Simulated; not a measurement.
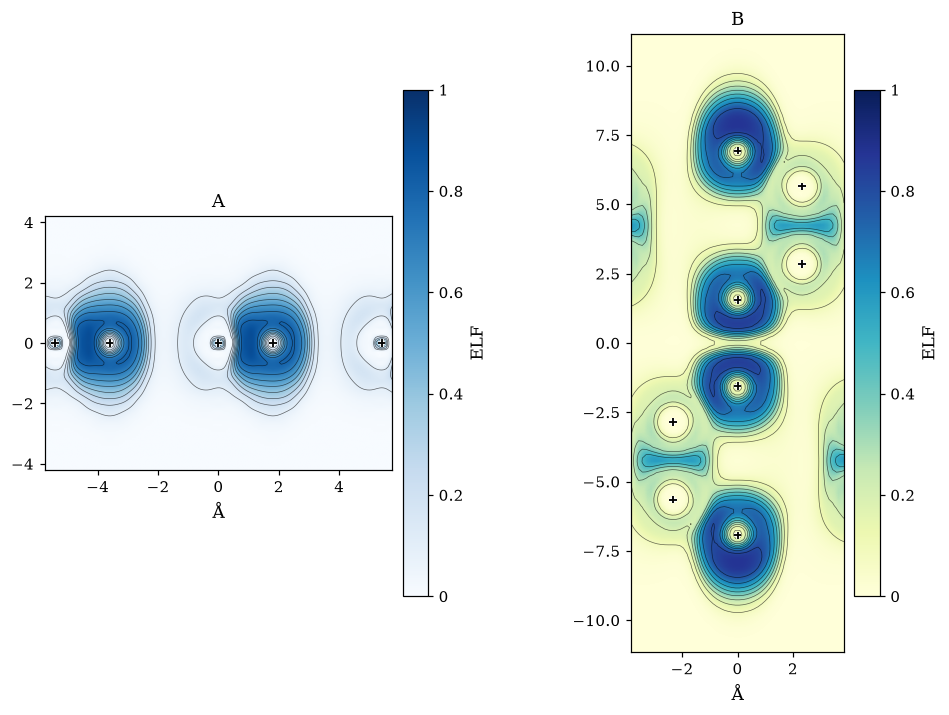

The electron localisation function of 2 systems, each on a plane through atoms (crosses mark nuclei in the plane).

Method: DFT PBE+D3(BJ), scalar-relativistic, plane waves, PAW.

System 1: InSe (slab), the (110) plane of the calculation cell, a cut from vacuum to vacuum. Not relaxed (largest force component 0.4 eV/Å); PAW files of the earlier set (soft_1).

```cif
data_structure
_symmetry_space_group_name_H-M 'P 1'
_symmetry_Int_Tables_number 1
_cell_length_a 4.0266
_cell_length_b 4.0266
_cell_length_c 28.2707
_cell_angle_alpha 90.000
_cell_angle_beta 90.000
_cell_angle_gamma 120.000
_cell_volume 396.96
loop_
_atom_site_label
_atom_site_type_symbol
_atom_site_fract_x
_atom_site_fract_y
_atom_site_fract_z
_atom_site_occupancy
Se1 Se 0.00000 0.00000 0.15918 1
In1 In 0.66667 0.33333 0.20500 1
In2 In 0.66667 0.33333 0.30385 1
Se2 Se 0.00000 0.00000 0.34967 1
Se3 Se 0.00000 0.00000 0.45968 1
In3 In 0.33333 0.66667 0.50550 1
In4 In 0.33333 0.66667 0.60435 1
Se4 Se 0.00000 0.00000 0.65017 1
```

System 2: AlN (slab), the (110) plane of the calculation cell, a cut from vacuum to vacuum. PAW files of the earlier set (soft_1).

```yaml
crystal:
  lattice:
    - [6.24217, 0.00000, 0.00000]
    - [-3.12109, 5.40588, 0.00000]
    - [0.00000, 0.00000, 15.50000]
  atoms:
    - { symbol: Al, position: [0.16667, 0.33333, 0.25806] }
    - { symbol: Al, position: [0.16667, 0.83333, 0.25806] }
    - { symbol: Al, position: [0.66667, 0.33333, 0.25806] }
    - { symbol: Al, position: [0.66667, 0.83333, 0.25806] }
    - { symbol: N, position: [0.33333, 0.16667, 0.25806] }
    - { symbol: N, position: [0.33333, 0.66667, 0.25806] }
    - { symbol: N, position: [0.83333, 0.16667, 0.25806] }
    - { symbol: N, position: [0.83333, 0.66667, 0.25806] }
```

### Match each panel to its system.

Panel A is system 2, AlN: the plane holds Al and N. Al–N (1.80 Å): the ELF peaks at about 0.90 in the valence shell of N, 0.7 Å from its nucleus, and is about 0.90 at the midpoint. Panel B is system 1, InSe: the plane holds Se and In. In–Se (2.66 Å): the ELF is about 0.50 at the midpoint.

Of two timed runs behind this (PBE+D3(BJ) single point; inputs of 8 atoms), the shorter took 9.2 s of wall time and the longer 13 s, on one thread of AMD EPYC 9R45 (Zen 5) or Arm Neoverse V2. Launch command: `dft run input.yaml --threads 1 --pin off --max-ram 3072MiB --backend cpu --events-out ev --progress --plain --runs-dir out`. The hosts were shared, and the program was a development build.
